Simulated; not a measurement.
A series of calculations on SnClF

### Relaxation

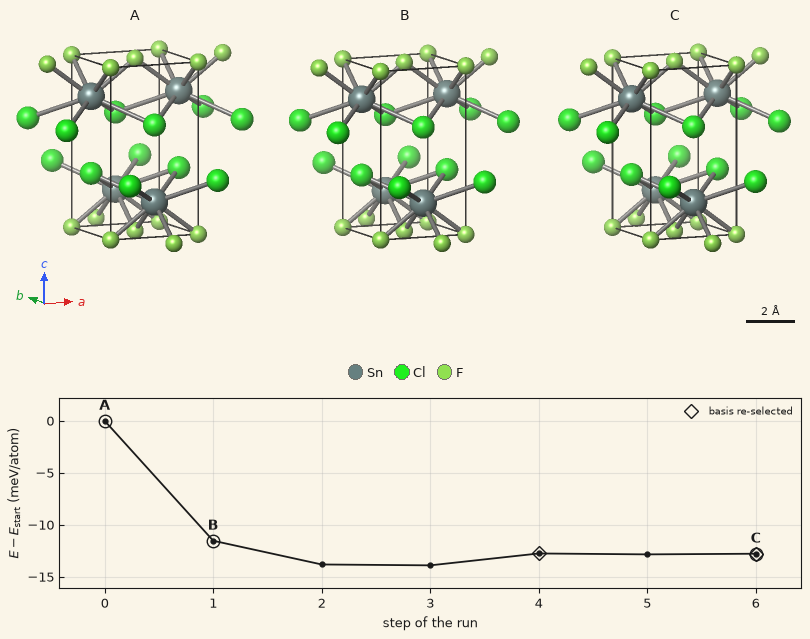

Frames of a relaxation of crystalline SnClF (set up in P4/nmm), marked on the history of the run. The picture is a ball-and-stick view of the cell of the calculation, seen slightly off an axis.

All numbers below come from an electronic-structure code, DFT PBEsol, scalar-relativistic, plane waves, PAW.

Input file:
```yaml
crystal:
  lattice:
    - [4.054978, 0.0, 0.0]
    - [0.0, 4.054978, 0.0]
    - [0.0, 0.0, 7.36387]
  atoms:
    - { symbol: Sn, position: [0.0, 0.5, 0.79639] }
    - { symbol: Sn, position: [0.5, 0.0, 0.20361] }
    - { symbol: Cl, position: [0.5, 0.0, 0.650633] }
    - { symbol: Cl, position: [0.0, 0.5, 0.349367] }
    - { symbol: F, position: [0.5, 0.5, 0.0] }
    - { symbol: F, position: [0.0, 0.0, 0.0] }
basis:
  ecutwfc: 420
kpoints:
  mp_grid: { grid: [6, 6, 4] }
hamiltonian:
  xc: pbesol
scf:
  occupations: { method: gaussian, width: 0.02 }
output:
  forces: true
  stress: true
  eigenvalues: true
relax:
  adjacent_minimum: "off"
  f_tol: 0.005
  max_steps: 80
  cell: { stress_tol: 0.05 }
```

Command:
```bash
dft run input.yaml --threads 1 --pin off --max-ram 2560MiB --backend cpu --events-out ev --progress --plain --runs-dir out
```

Question: What happens along the run?

Answer: After 4 accepted moves (6 points after the start) the energy has fallen by 12.8 meV per atom. Largest force component: 0.2 eV/Å at the start, 0.0029 eV/Å at the end. Pressure: −3.36 GPa at the start and −0.01 GPa at the end. At 2 points the geometry stayed and the basis and grid were re-selected for the new cell (energy shift of 1.1 meV per atom at most each time). The largest moves relative to the cell, 0.004 Å, are those of Cl3 and Cl4. Cl4 goes along −c. By element the largest moves are Cl 0.004 Å, Sn 0.003 Å. F stays in place. The volume changes by −5.7 %, with a = b 4.055 → 3.971 Å (−2.1 %), c 7.364 → 7.242 Å (−1.7 %). Near-neighbour distances that change, for instance: Sn1–Cl3 3.062 → 2.997 Å, Sn1–F5 2.522 → 2.475 Å. The space group stays P4/nmm (No. 129). Energy changes below include the shifts from bases selected anew. From step 0 to 1: volume −7.6 %, energy −11.5 meV per atom. From step 1 to 6: volume +2.1 %, energy −1.2 meV per atom.

| step | E − E(0), meV/atom | largest force component, eV/Å | pressure, GPa | volume, Å³/atom | note |
| --- | --- | --- | --- | --- | --- |
| 0 | 0.00 | 0.1991 | -3.36 | 20.180 |  |
| 1 | -11.53 | 0.2254 | 1.86 | 18.637 |  |
| 2 | -13.81 | 0.0309 | -0.16 | 19.115 |  |
| 3 | -13.89 | 0.0027 | -0.01 | 19.080 |  |
| 4 | -12.75 | 0.0027 | -0.13 | 19.080 | same geometry, new basis |
| 5 | -12.84 | 0.0027 | -0.01 | 19.035 |  |
| 6 | -12.77 | 0.0029 | -0.01 | 19.035 | same geometry, new basis |

### Scan

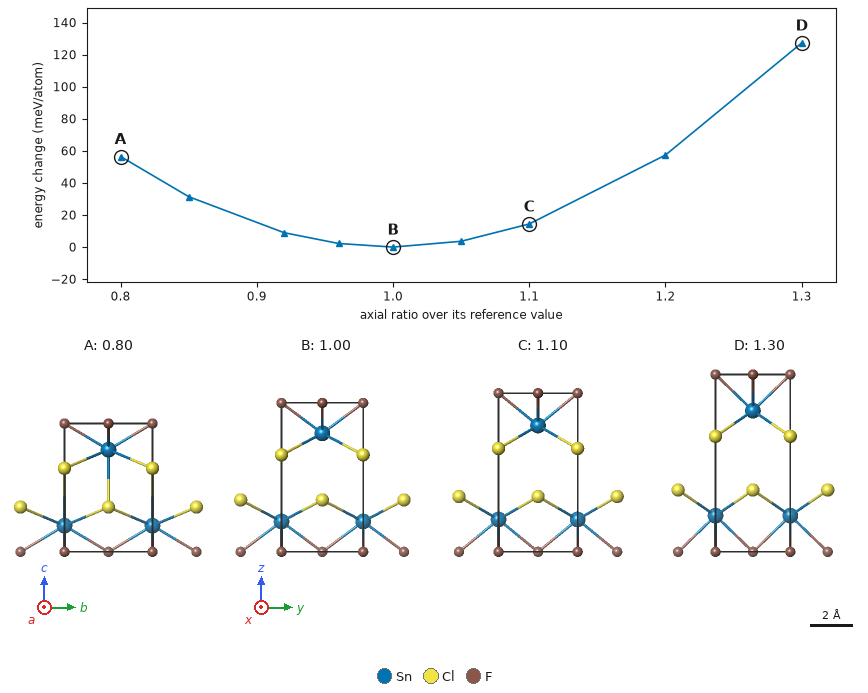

A scan of solid SnClF (P4/nmm): the ratio of the cell's length along z to its lengths across, counted as 1 for the reference, is changed at fixed volume (a c/a path), with the atoms kept at their fractional coordinates. x, y and z are the Cartesian axes of the input. The lettered frames are marked on the plot. Style: ball-and-stick. Shown: the cell of the calculation, along the a axis.

The calculation used DFT PBEsol, scalar-relativistic, plane waves, PAW. (plane-wave cutoff 420 eV; k-point mesh 8 × 8 × 4; occupations gaussian; smearing width 0.05 eV; no spin polarisation). Energies (free energies at the smearing named) are counted from the relaxed crystal.

Question: Describe the profile.

Answer: The lowest computed point lies at the relative ratio 1.00 (0.0 meV/atom). The end points stand at 56.5 meV/atom (0.80) and 127.3 meV/atom (1.30). The distortion keeps the space group P4/nmm. At the relative ratio 1.30 the cell of the drawing goes a 3.971 → 3.639 Å, b 3.971 → 3.639 Å, c 7.242 → 8.626 Å.

The computed points:

```tsv
axial ratio over its reference value	energy change (meV/atom)
0.80	56.5
0.85	31.4
0.92	9.0
0.96	2.2
1.00	0.0
1.05	3.6
1.10	14.4
1.20	57.4
1.30	127.3
```

### Scan

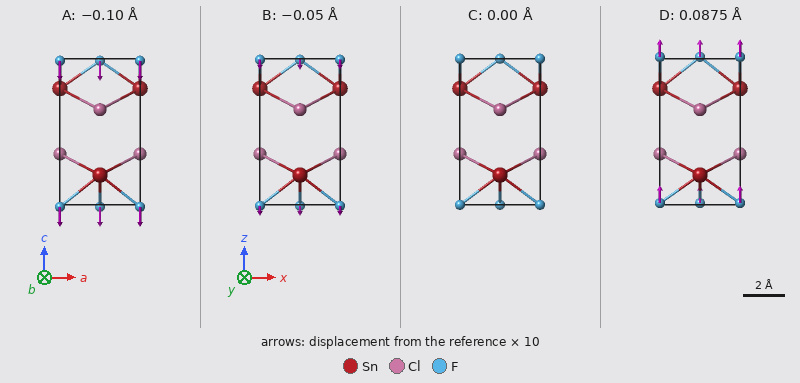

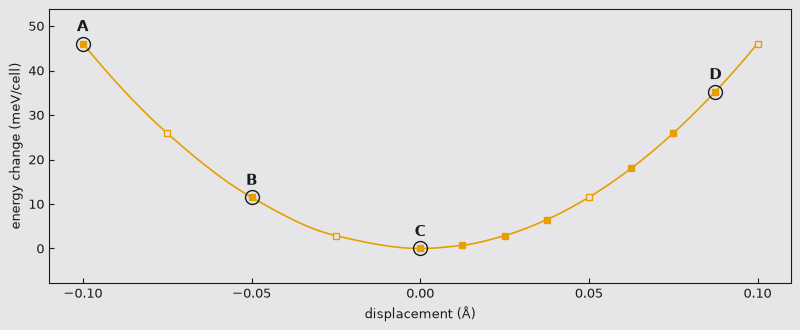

Energy scan for solid SnClF (P4/nmm), in which the whole F sublattice is shifted rigidly, along Cartesian [0 0 1], all else fixed. The lettered frames are marked on the plot. Hollow markers are points alike by symmetry, not computed again. The picture is a ball-and-stick view of the cell of the calculation, repeated 1 × 2 × 1 with one cell outlined, seen along the b axis. Purple arrows: displacements from the reference.

Method: DFT PBEsol, scalar-relativistic, plane waves, PAW. (plane-wave cutoff 420 eV; k-point mesh 8 × 8 × 4; occupations gaussian; smearing width 0.05 eV; no spin polarisation). Energies (free energies at the smearing named) are counted from the relaxed crystal.

**Describe the profile.**

The lowest computed point lies at the displacement 0.00 Å (0.0 meV/cell). The end points stand at 46.1 meV/cell (−0.10 Å) and 46.1 meV/cell (0.10 Å). A fit over the points gives a curvature at zero of about 9.2 eV/Å² per cell. The well is symmetric. At the highest point the shortest interatomic distance is 2.42 Å, against 2.48 Å in the reference. The distortion takes the space group from P4/nmm to P4mm.

The computed points:

| displacement (Å) | energy change (meV/cell) |
| --- | --- |
| −0.1000 | 46.1 |
| −0.0750 | 25.9 |
| −0.0500 | 11.5 |
| −0.0250 | 2.9 |
| 0.0000 | 0.0 |
| 0.0125 | 0.7 |
| 0.0250 | 2.9 |
| 0.0375 | 6.5 |
| 0.0500 | 11.5 |
| 0.0625 | 18.0 |
| 0.0750 | 25.9 |
| 0.0875 | 35.3 |
| 0.1000 | 46.1 |

Points that are alike by symmetry were computed once.

Wall-clock times with 6 atoms in the input, where recorded: PBEsol single point (18 runs), 19 to 35 s each; PBEsol cell relaxation, 2.2 min. They ran on one thread of Intel Xeon at 2.5 GHz (Skylake/Cascade Lake). This isn't a like-for-like benchmark. The hosts were shared, so the times are rough. The program was a development build.
